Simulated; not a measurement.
Input file:

```
crystal:
  lattice:
    - [12.5616786569, 0.0, 0.0]
    - [0.0, 15.6974496569, 0.0]
    - [0.0, 0.0, 4.1714946309]
  atoms:
    - { symbol: In, position: [0.6084402773, 0.5752514443, 0.0] }
    - { symbol: In, position: [0.3915597227, 0.4247485557, 0.0] }
    - { symbol: In, position: [0.1084402773, 0.9247485557, 0.5] }
    - { symbol: In, position: [0.8915597227, 0.0752514443, 0.5] }
    - { symbol: In, position: [0.1444869511, 0.5352522455, 0.5] }
    - { symbol: In, position: [0.8555130489, 0.4647477545, 0.5] }
    - { symbol: In, position: [0.6444869511, 0.9647477545, 0.0] }
    - { symbol: In, position: [0.3555130489, 0.0352522455, 0.0] }
    - { symbol: In, position: [0.0242816172, 0.6870097104, 0.5] }
    - { symbol: In, position: [0.9757183828, 0.3129902896, 0.5] }
    - { symbol: In, position: [0.5242816172, 0.8129902896, 0.0] }
    - { symbol: In, position: [0.4757183828, 0.1870097104, 0.0] }
    - { symbol: In, position: [0.8370602204, 0.7898092634, 0.5] }
    - { symbol: In, position: [0.1629397796, 0.2101907366, 0.5] }
    - { symbol: In, position: [0.3370602204, 0.7101907366, 0.0] }
    - { symbol: In, position: [0.6629397796, 0.2898092634, 0.0] }
    - { symbol: Se, position: [0.653777206, 0.071560621, 0.5] }
    - { symbol: Se, position: [0.346222794, 0.928439379, 0.5] }
    - { symbol: Se, position: [0.153777206, 0.428439379, 0.0] }
    - { symbol: Se, position: [0.846222794, 0.571560621, 0.0] }
    - { symbol: Se, position: [0.6371320845, 0.729156769, 0.5] }
    - { symbol: Se, position: [0.3628679155, 0.270843231, 0.5] }
    - { symbol: Se, position: [0.1371320845, 0.770843231, 0.0] }
    - { symbol: Se, position: [0.8628679155, 0.229156769, 0.0] }
    - { symbol: Se, position: [0.3489095618, 0.5976151574, 0.5] }
    - { symbol: Se, position: [0.6510904382, 0.4023848426, 0.5] }
    - { symbol: Se, position: [0.8489095618, 0.9023848426, 0.0] }
    - { symbol: Se, position: [0.1510904382, 0.0976151574, 0.0] }
basis:
  ecutwfc: 500
kpoints:
  mp_grid: { grid: [4, 4, 10] }
  band_path:
    path:
      - [[0.0, 0.0, 0.0], [0.5, 0.0, 0.0], [0.5, 0.5, 0.0], [0.0, 0.5, 0.0], [0.0, 0.0, 0.0], [0.0, 0.0, 0.5], [0.5, 0.0, 0.5], [0.5, 0.5, 0.5], [0.0, 0.5, 0.5], [0.0, 0.0, 0.5]]
      - [[0.5, 0.0, 0.0], [0.5, 0.0, 0.5]]
      - [[0.0, 0.5, 0.0], [0.0, 0.5, 0.5]]
      - [[0.5, 0.5, 0.0], [0.5, 0.5, 0.5]]
    npoints: 10
hamiltonian:
  xc: r2scan
scf:
  occupations: { method: gaussian, width: 0.01 }
  n_extra_bands: 70
output:
  forces: true
  stress: true
  eigenvalues: true
  populations: true
  dos: { projected: true, de: 0.02, nscf_kmesh: { grid: [6, 6, 15] } }
  bader: false
  write_density: true
  write_potential: true
  elf: true
  volumetric_format: npy
```

Launched as:

```sh
dft run input.yaml --threads 8 --pin off --max-ram 22528MiB --backend cpu --events-out ev --progress --plain --runs-dir out
```

Below, planes, directions and counts refer to the conventional cell (a = 12.56 Å, b = 15.70 Å, c = 4.17 Å, α = 90.00°, β = 90.00°, γ = 90.00°).

Space group Pnnm; a structure from a database of computed crystals, not necessarily the ambient phase.

Method: DFT r2SCAN, scalar-relativistic, plane waves, PAW.

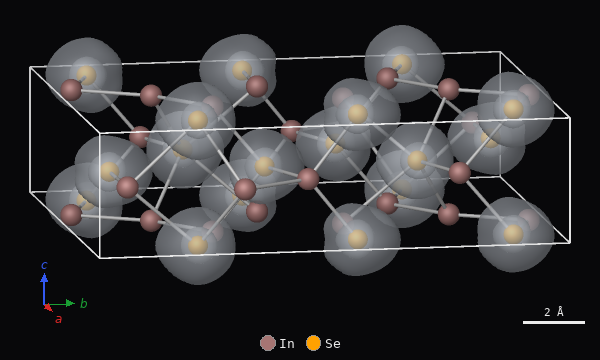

In4Se3. Isosurface of the ELF at 0.7 (grey), seen slightly off an axis. Core shells and regions of very low density are left out. Sticks mark near contacts.

Core electrons are frozen (PAW), and the valence fields are smoothed inside the atomic spheres.

### Where are the electrons localised?

The surface consists of twelve regions wrapped around Se (the valence shell of each), counted in one cell of 28 atoms. Regions shared between cells count once.

Values along the shortest contacts:
In–Se (2.68 Å): the ELF is about 0.50 at the midpoint. In–In (2.82 Å): the ELF peaks at about 0.60 between the atoms.

Time and hardware: the r2SCAN single point behind this (28 atoms in its input) took 57 min of wall time on 8 threads of Intel Xeon at 2.5 GHz (Skylake/Cascade Lake), with a peak memory of 20 GiB. The host was shared with other jobs. The program was a development build.
